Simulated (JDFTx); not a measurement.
# Run report: CO2, geometry relaxation (part 1 of 4)

The run: geometry relaxation of CO2 (Cmce, 6 atoms in the cell). Method and program: Kohn-Sham DFT of a periodic cell, PBEsol, PseudoDojo-SR-PBEsol-0.4.1-standard, no spin polarisation (JDFTx 1.7.0 (patched build)).

The structure derives from a Materials Project entry.

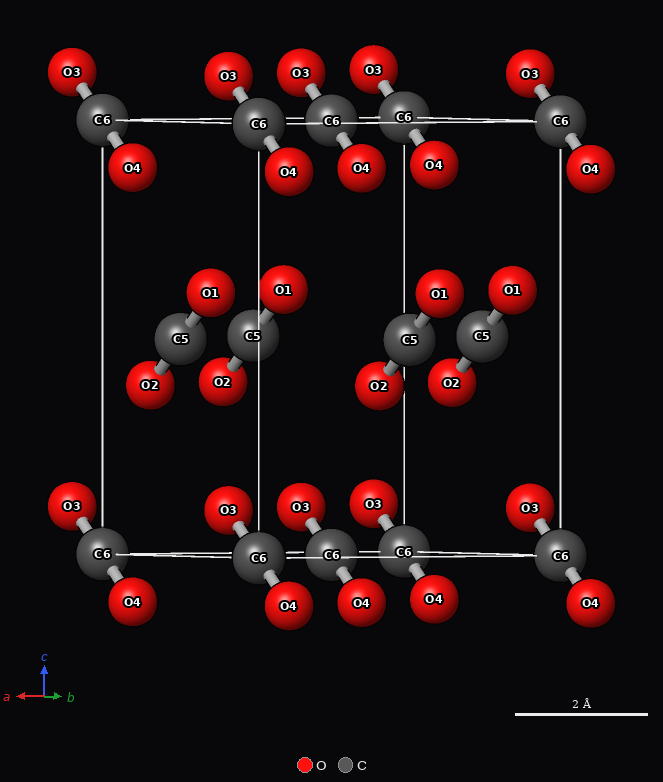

*The input geometry (ball-and-stick view of the cell 2 times as large as that of the calculation, set on its symmetry axes, seen at an oblique angle; atoms are numbered from 1 in the order of the input).*

Near neighbours in the crystal (not all of them lie inside the picture): O has 1 C at 1.17 Å; C has 2 O at 1.17 Å.

**Input**
```
lattice \
    4.9811503135     4.9811503135     0.0000000000 \
   -4.5114908027     4.5114908027     0.0000000000 \
    0.0000000000     0.0000000000    12.4479565149
coords-type Lattice
ion O      0.3065085700     0.6934914300     0.6081566100 1
ion O      0.6934914300     0.3065085700     0.3918433900 1
ion O      0.1934914300     0.8065085700     0.1081566100 1
ion O      0.8065085700     0.1934914300     0.8918433900 1
ion C      0.5000000000     0.5000000000     0.5000000000 1
ion C      0.0000000000     0.0000000000     0.0000000000 1

ion-species pseudo/O.upf
ion-species pseudo/C.upf
elec-cutoff 42 336
elec-ex-corr gga-PBEsol
kpoint-folding 5 5 3
elec-smearing Fermi 0.0018374661
elec-n-bands 23
electronic-SCF nIterations 100 energyDiffThreshold 1e-09
electronic-minimize nIterations 30 energyDiffThreshold 1e-7
forces-output-coords Cartesian
lattice-minimize nIterations 40 energyDiffThreshold 1e-6

dump-name run.$VAR
dump End Ecomponents EigStats BandEigs Kpoints Forces Stress ElecDensity Dtot KEdensity
```

Launch command:
```bash
jdftx -c 2 -i CO2.in -o CO2.out
```

**The program's output**
```
*************** JDFTx 1.7.0 (patched build) ***************

Input parsed successfully to the following command list (including defaults):

basis kpoint-dependent
coords-type Lattice
core-overlap-check vector
coulomb-interaction Periodic
davidson-band-ratio 1.1
dump End Forces ElecDensity KEdensity Dtot BandEigs EigStats Ecomponents Stress Kpoints
dump-name run.$VAR
elec-cutoff 42 336
elec-eigen-algo Davidson
elec-ex-corr gga-PBEsol
elec-n-bands 23 1
elec-smearing Fermi 0.00183747
electronic-minimize  \
	dirUpdateScheme      FletcherReeves \
	linminMethod         DirUpdateRecommended \
	nIterations          30 \
	history              15 \
	knormThreshold       0 \
	maxThreshold         no \
	energyDiffThreshold  1e-07 \
	nEnergyDiff          2 \
	convergeAll          no \
	alphaTstart          1 \
	alphaTmin            1e-10 \
	updateTestStepSize   yes \
	alphaTreduceFactor   0.1 \
	alphaTincreaseFactor 3 \
	nAlphaAdjustMax      3 \
	wolfeEnergy          0.0001 \
	wolfeGradient        0.9 \
	abortOnFailedStep    no \
	fdTest               no
electronic-scf  \
	nIterations	100 \
	energyDiffThreshold	1e-09 \
	residualThreshold	1e-07 \
	mixFraction	0.5 \
	qMetric	0.8 \
	history	10 \
	nEigSteps	2 \
	eigDiffThreshold	1e-08 \
	mixedVariable	Density \
	qKerker	0.8 \
	qKappa	-1 \
	verbose	no \
	mixFractionMag	1.5
exchange-regularization WignerSeitzTruncated
fluid None
fluid-ex-corr lda-TF lda-PZ
fluid-gummel-loop 10 1.000000e-05
fluid-minimize  \
	dirUpdateScheme      PolakRibiere \
	linminMethod         DirUpdateRecommended \
	nIterations          100 \
	history              15 \
	knormThreshold       0 \
	maxThreshold         no \
	energyDiffThreshold  0 \
	nEnergyDiff          2 \
	convergeAll          no \
	alphaTstart          1 \
	alphaTmin            1e-10 \
	updateTestStepSize   yes \
	alphaTreduceFactor   0.1 \
	alphaTincreaseFactor 3 \
	nAlphaAdjustMax      3 \
	wolfeEnergy          0.0001 \
	wolfeGradient        0.9 \
	abortOnFailedStep    no \
	fdTest               no
fluid-solvent H2O 55.338 ScalarEOS \
	epsBulk 78.4 \
	pMol 0.92466 \
	epsInf 1.77 \
	Pvap 1.06736e-10 \
	sigmaBulk 4.62e-05 \
	Rvdw 2.61727 \
	Res 1.42 \
	tauNuc 343133 \
	poleEl 15 7 1
forces-output-coords Cartesian
ion O   0.306508570000000   0.693491430000000   0.608156610000000 1
ion O   0.693491430000000   0.306508570000000   0.391843390000000 1
ion O   0.193491430000000   0.806508570000000   0.108156610000000 1
ion O   0.806508570000000   0.193491430000000   0.891843390000000 1
ion C   0.500000000000000   0.500000000000000   0.500000000000000 1
ion C   0.000000000000000   0.000000000000000   0.000000000000000 1
ion-species pseudo/O.upf
ion-species pseudo/C.upf
ion-width 0
ionic-minimize  \
	dirUpdateScheme      L-BFGS \
	linminMethod         DirUpdateRecommended \
	nIterations          0 \
	history              15 \
	knormThreshold       0.0001 \
	maxThreshold         no \
	energyDiffThreshold  1e-06 \
	nEnergyDiff          2 \
	convergeAll          no \
	alphaTstart          1 \
	alphaTmin            1e-10 \
	updateTestStepSize   yes \
	alphaTreduceFactor   0.1 \
	alphaTincreaseFactor 3 \
	nAlphaAdjustMax      3 \
	wolfeEnergy          0.0001 \
	wolfeGradient        0.9 \
	abortOnFailedStep    no \
	fdTest               no
kpoint   0.000000000000   0.000000000000   0.000000000000  1.00000000000000
kpoint-folding 5 5 3
latt-move-scale 1 1 1
latt-scale 1 1 1
lattice  \
	   4.981150313500000    4.981150313500000    0.000000000000000  \
	  -4.511490802700000    4.511490802700000    0.000000000000000  \
	   0.000000000000000    0.000000000000000   12.447956514900000
lattice-minimize  \
	dirUpdateScheme      L-BFGS \
	linminMethod         DirUpdateRecommended \
	nIterations          40 \
	history              15 \
	knormThreshold       0 \
	maxThreshold         no \
	energyDiffThreshold  1e-06 \
	nEnergyDiff          2 \
	convergeAll          no \
	alphaTstart          1 \
	alphaTmin            1e-10 \
	updateTestStepSize   yes \
	alphaTreduceFactor   0.1 \
	alphaTincreaseFactor 3 \
	nAlphaAdjustMax      3 \
	wolfeEnergy          0.0001 \
	wolfeGradient        0.9 \
	abortOnFailedStep    no \
	fdTest               no
lcao-params -1 1e-06 0.00183747
pcm-variant GLSSA13
perturb-minimize  \
	nIterations            0 \
	algorithm              MINRES \
	residualTol            0.0001 \
	residualDiffThreshold  0.0001 \
	CGBypass               no \
	recomputeResidual      no
spintype no-spin
subspace-rotation-factor 1 yes
symmetries automatic
symmetry-threshold 0.0001

---------- Setting up symmetries ----------

Found 8 point-group symmetries of the bravais lattice
Found 8 space-group symmetries with basis
Applied RMS atom displacement 3.21829e-17 bohrs to make symmetries exact.

---------- Initializing the Grid ----------
R =
[      4.98115      4.98115            0  ]
[     -4.51149      4.51149            0  ]
[            0            0       12.448  ]
unit cell volume = 559.471
G =
[   0.630696  -0.696354          0  ]
[   0.630696   0.696354         -0  ]
[         -0          0   0.504756  ]
Minimum fftbox size, Smin = [  56  56  104  ]
Chosen fftbox size, S = [  56  56  108  ]

---------- Initializing tighter grid for wavefunction operations ----------
R =
[      4.98115      4.98115            0  ]
[     -4.51149      4.51149            0  ]
[            0            0       12.448  ]
unit cell volume = 559.471
G =
[   0.630696  -0.696354          0  ]
[   0.630696   0.696354         -0  ]
[         -0          0   0.504756  ]
Minimum fftbox size, Smin = [  40  40  76  ]
Chosen fftbox size, S = [  40  40  80  ]

---------- Exchange Correlation functional ----------
Initalized PBEsol GGA exchange.
Initalized PBEsol GGA correlation.

---------- Setting up pseudopotentials ----------
Width of ionic core gaussian charges (only for fluid interactions / plotting) set to 0

Reading pseudopotential file 'pseudo/O.upf':
  'O' pseudopotential, 'PBESOL' functional
  Generated using ONCVPSP code by D. R. Hamann
  6 valence electrons, 2 orbitals, 5 projectors, 936 radial grid points, with lMax = 2
    2S    l: 0   occupation:  2.0   eigenvalue: -0.874950
    2P    l: 1   occupation:  4.0   eigenvalue: -0.329796
  Core radius for overlap checks: 1.39 bohrs.

Reading pseudopotential file 'pseudo/C.upf':
  'C' pseudopotential, 'PBESOL' functional
  Generated using ONCVPSP code by D. R. Hamann
  4 valence electrons, 2 orbitals, 4 projectors, 1001 radial grid points, with lMax = 1
    2S    l: 0   occupation:  2.0   eigenvalue: -0.501565
    2P    l: 1   occupation:  2.0   eigenvalue: -0.192331
  Core radius for overlap checks: 1.21 bohrs.

Initialized 2 species with 6 total atoms.

Folded 1 k-points by 5x5x3 to 75 k-points.

---------- Setting up k-points, bands, fillings ----------
Reduced to 18 k-points under symmetry.
Computing the number of bands and number of electrons
Calculating initial fillings.
nElectrons:  32.000000   nBands: 23   nStates: 18

----- Setting up reduced wavefunction bases (one per k-point) -----
average nbasis = 7274.147 , ideal nbasis = 7273.538

---------- Setting up ewald sum ----------
Optimum gaussian width for ewald sums = 2.438620 bohr.
Real space sum over 847 unit cells with max indices [  5  5  3  ]
Reciprocal space sum over 3211 terms with max indices [  6  6  9  ]

---------- Allocating electronic variables ----------
Initializing wave functions:  linear combination of atomic orbitals
O pseudo-atom occupations:   s ( 2 )  p ( 4 )
C pseudo-atom occupations:   s ( 2 )  p ( 2 )
	FillingsUpdate:  mu: +0.030032071  nElectrons: 32.000000
LCAOMinimize: Iter:   0  F: -74.3787327565800922  |grad|_K:  9.687e-03  alpha:  1.000e+00
	FillingsUpdate:  mu: -0.055059090  nElectrons: 32.000000
LCAOMinimize: Iter:   1  F: -74.6002075925401584  |grad|_K:  8.469e-04  alpha:  3.889e-01  linmin: -1.106e-01  cgtest:  3.854e-02
	FillingsUpdate:  mu: -0.052316961  nElectrons: 32.000000
[... 7 lines of inner loops ...]
LCAOMinimize: Iter:   5  F: -74.6037593608230765  |grad|_K:  4.694e-07  alpha:  3.978e-01  linmin:  8.976e-05  cgtest: -2.021e-01
	FillingsUpdate:  mu: -0.051304885  nElectrons: 32.000000
LCAOMinimize: Iter:   6  F: -74.6037593617701589  |grad|_K:  1.742e-08  alpha:  7.641e-01  linmin: -1.753e-03  cgtest:  2.271e-02
LCAOMinimize: Converged (|Delta F|<1.000000e-06 for 2 iters).

--------- Lattice Minimization ---------

-------- Electronic minimization -----------
Will mix electronic density at each iteration.
	FillingsUpdate:  mu: -0.051304885  nElectrons: 32.000000
	FillingsUpdate:  mu: -0.070201066  nElectrons: 32.000000
SCF: Cycle:  0   F: -75.142808063526616   dF: -5.390e-01   |Residual|: 4.895e-01   |deigs|: 6.085e-02
	FillingsUpdate:  mu: -0.040278839  nElectrons: 32.000000
SCF: Cycle:  1   F: -75.305470861325375   dF: -1.627e-01   |Residual|: 2.119e-01   |deigs|: 5.122e-02
	FillingsUpdate:  mu: -0.002987022  nElectrons: 32.000000
SCF: Cycle:  2   F: -75.335146366579096   dF: -2.968e-02   |Residual|: 4.792e-02   |deigs|: 3.843e-02
	FillingsUpdate:  mu: -0.002984764  nElectrons: 32.000000
SCF: Cycle:  3   F: -75.336052850303275   dF: -9.065e-04   |Residual|: 2.640e-02   |deigs|: 1.847e-03
	FillingsUpdate:  mu: -0.004604780  nElectrons: 32.000000
SCF: Cycle:  4   F: -75.336095368556215   dF: -4.252e-05   |Residual|: 9.713e-03   |deigs|: 1.675e-03
	FillingsUpdate:  mu: -0.002888797  nElectrons: 32.000000
SCF: Cycle:  5   F: -75.336157493357490   dF: -6.212e-05   |Residual|: 1.911e-03   |deigs|: 1.706e-03
	FillingsUpdate:  mu: -0.002199179  nElectrons: 32.000000
SCF: Cycle:  6   F: -75.336161638313783   dF: -4.145e-06   |Residual|: 1.623e-03   |deigs|: 7.043e-04
	FillingsUpdate:  mu: -0.002440661  nElectrons: 32.000000
SCF: Cycle:  7   F: -75.336163435668709   dF: -1.797e-06   |Residual|: 2.676e-04   |deigs|: 2.024e-04
	FillingsUpdate:  mu: -0.002465464  nElectrons: 32.000000
SCF: Cycle:  8   F: -75.336163726473018   dF: -2.908e-07   |Residual|: 6.057e-05   |deigs|: 3.697e-05
	FillingsUpdate:  mu: -0.002460451  nElectrons: 32.000000
SCF: Cycle:  9   F: -75.336163828466084   dF: -1.020e-07   |Residual|: 6.145e-05   |deigs|: 3.636e-05
	FillingsUpdate:  mu: -0.002449430  nElectrons: 32.000000
SCF: Cycle: 10   F: -75.336163863142502   dF: -3.468e-08   |Residual|: 7.948e-05   |deigs|: 3.351e-05
	FillingsUpdate:  mu: -0.002466975  nElectrons: 32.000000
SCF: Cycle: 11   F: -75.336163883242222   dF: -2.010e-08   |Residual|: 2.594e-05   |deigs|: 8.224e-05
	FillingsUpdate:  mu: -0.002463114  nElectrons: 32.000000
SCF: Cycle: 12   F: -75.336163888630097   dF: -5.388e-09   |Residual|: 1.027e-05   |deigs|: 4.886e-05
	FillingsUpdate:  mu: -0.002462659  nElectrons: 32.000000
SCF: Cycle: 13   F: -75.336163890849377   dF: -2.219e-09   |Residual|: 8.497e-06   |deigs|: 3.011e-05
	FillingsUpdate:  mu: -0.002463166  nElectrons: 32.000000
SCF: Cycle: 14   F: -75.336163891834872   dF: -9.855e-10   |Residual|: 3.459e-06   |deigs|: 2.109e-04
	FillingsUpdate:  mu: -0.002463246  nElectrons: 32.000000
SCF: Cycle: 15   F: -75.336163892232662   dF: -3.978e-10   |Residual|: 2.276e-06   |deigs|: 1.246e-04
SCF: Converged (|Delta E|<1.000000e-09 for 2 iters).

Setting wave functions to eigenvectors of Hamiltonian
# Lattice vectors:
R =
[      4.98115      4.98115            0  ]
[     -4.51149      4.51149            0  ]
[            0            0       12.448  ]
unit cell volume = 559.471

# Strain tensor in Cartesian coordinates:
[            0            0            0  ]
[            0            0            0  ]
[            0            0            0  ]

# Stress tensor in Cartesian coordinates [Eh/a0^3]:
[ -3.65679e-05            0            0  ]
[            0 -1.77342e-05            0  ]
[            0            0 -1.82248e-05  ]

# Ionic positions in lattice coordinates:
ion O   0.306508570000000   0.693491430000000   0.608156610000000 1
ion O   0.693491430000000   0.306508570000000   0.391843390000000 1
ion O   0.193491430000000   0.806508570000000   0.108156610000000 1
ion O   0.806508570000000   0.193491430000000   0.891843390000000 1
ion C   0.500000000000000   0.500000000000000   0.500000000000000 1
ion C   0.000000000000000   0.000000000000000   0.000000000000000 1

# Forces in Cartesian coordinates:
force O  -0.000000000000000  -0.001395457510616  -0.001318900833226 1
force O  -0.000000000000000   0.001395457510616   0.001318900833226 1
force O  -0.000000000000000   0.001395457510616  -0.001318900833226 1
force O  -0.000000000000000  -0.001395457510615   0.001318900833226 1
force C   0.000000000000000   0.000000000000000  -0.000000000000000 1
force C  -0.000000000000000  -0.000000000000000   0.000000000000000 1

# Energy components:
   Eewald =      -41.9377372148992364
       EH =       27.9593860098243141
     Eloc =      -84.6183653223496748
      Enl =      -10.7798579635574914
      Exc =      -20.4833944527377803
 Exc_core =        2.5738710426812159
       KE =       51.9499340088059895
-------------------------------------
     Etot =      -75.3361638922326620
       TS =        0.0000000000000012
-------------------------------------
        F =      -75.3361638922326620

LatticeMinimize: Iter:   0  F: -75.336163892232662  |grad|_K:  4.888e-03

#--- Lowdin population analysis ---
# oxidation-state O -0.273 -0.273 -0.273 -0.273
# oxidation-state C +0.768 +0.768

-------- Electronic minimization -----------
Will mix electronic density at each iteration.
	FillingsUpdate:  mu: -0.002463246  nElectrons: 32.000000
	FillingsUpdate:  mu: -0.002793643  nElectrons: 32.000000
SCF: Cycle:  0   F: -75.336180933508530   dF: -4.748e-06   |Residual|: 1.206e-03   |deigs|: 2.293e-05
	FillingsUpdate:  mu: -0.002778609  nElectrons: 32.000000
SCF: Cycle:  1   F: -75.336182137622075   dF: -1.204e-06   |Residual|: 4.647e-04   |deigs|: 8.602e-05
	FillingsUpdate:  mu: -0.002724535  nElectrons: 32.000000
SCF: Cycle:  2   F: -75.336182267887580   dF: -1.303e-07   |Residual|: 1.574e-04   |deigs|: 6.557e-05
	FillingsUpdate:  mu: -0.002712950  nElectrons: 32.000000
SCF: Cycle:  3   F: -75.336182288368917   dF: -2.048e-08   |Residual|: 5.911e-05   |deigs|: 2.058e-05
	FillingsUpdate:  mu: -0.002713717  nElectrons: 32.000000
SCF: Cycle:  4   F: -75.336182294266962   dF: -5.898e-09   |Residual|: 1.477e-05   |deigs|: 1.123e-05
	FillingsUpdate:  mu: -0.002714764  nElectrons: 32.000000
SCF: Cycle:  5   F: -75.336182296623434   dF: -2.356e-09   |Residual|: 8.494e-06   |deigs|: 1.138e-05
	FillingsUpdate:  mu: -0.002715908  nElectrons: 32.000000
SCF: Cycle:  6   F: -75.336182297614499   dF: -9.911e-10   |Residual|: 4.332e-06   |deigs|: 7.002e-05
	FillingsUpdate:  mu: -0.002715257  nElectrons: 32.000000
SCF: Cycle:  7   F: -75.336182298172076   dF: -5.576e-10   |Residual|: 3.364e-06   |deigs|: 1.093e-04
SCF: Converged (|Delta E|<1.000000e-09 for 2 iters).

Setting wave functions to eigenvectors of Hamiltonian
# Lattice vectors:
R =
[      4.98265      4.98265            0  ]
[     -4.51215      4.51215            0  ]
[            0            0      12.4498  ]
unit cell volume = 559.806

# Strain tensor in Cartesian coordinates:
[  0.000301318            0            0  ]
[            0  0.000146129            0  ]
[            0            0  0.000150172  ]

# Stress tensor in Cartesian coordinates [Eh/a0^3]:
[ -3.62558e-05            0            0  ]
[            0 -3.44364e-05            0  ]
[            0            0 -2.79544e-05  ]

# Ionic positions in lattice coordinates:
ion O   0.306663225918813   0.693336774081187   0.608050656799437 1
ion O   0.693336774081187   0.306663225918813   0.391949343200563 1
ion O   0.193336774081187   0.806663225918813   0.108050656799437 1
ion O   0.806663225918813   0.193336774081187   0.891949343200563 1
ion C   0.500000000000000   0.500000000000000   0.500000000000000 1
ion C   0.000000000000000   0.000000000000000   0.000000000000000 1
```

The PBEsol cell relaxation behind this (6 atoms in its input) took 54 min of wall time on 2 threads of Intel Xeon at 2.5 GHz (Skylake/Cascade Lake). The host was shared with other jobs.
